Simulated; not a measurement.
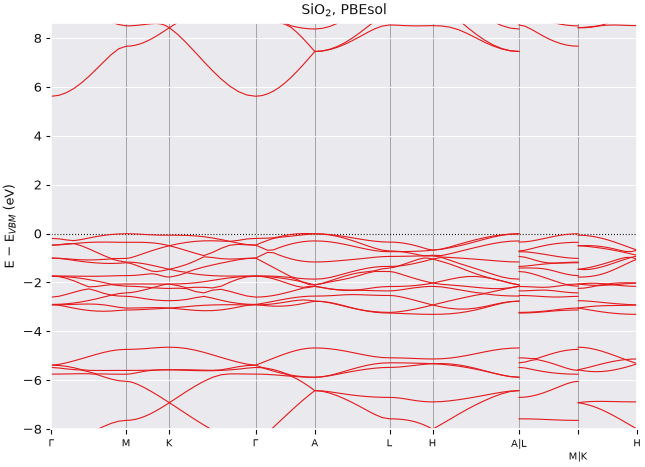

Band structure of SiO₂, space group P6_222, 9 atoms in the cell (a = 5.061 Å, c = 5.541 Å (hexagonal axes)). Method: PBEsol, built-in PAW, no spin polarisation, no spin-orbit coupling, 6×6×5 k mesh, 420 eV cutoff, Fermi-Dirac smearing of 0.05 eV. Energies are counted from the top of the valence band.

The bands leave a gap. The gap along this path is 5.62 eV and indirect, from the valence-band top between Γ and A to the conduction-band bottom at Γ; the smallest direct gap is 5.82 eV, at Γ. At M the top valence band lies only 0.01 eV lower. The top valence band spans 0.7 eV and the lowest conduction band 2.9 eV. The direct gaps are 8.49 eV at K, 5.82 eV at Γ and 7.46 eV at A.

The PAW data sets were made with another functional. LDA, GGA and most meta-GGA functionals understate gaps. The usual form of SiO2 is α-quartz.

Timing: the PBEsol band structure behind this (9 atoms in its input) took 27 s on 4 threads of Intel Xeon at 2.5 GHz (Skylake/Cascade Lake), with a peak memory of 0.64 GiB. The host was shared with other jobs. The program was a development build.
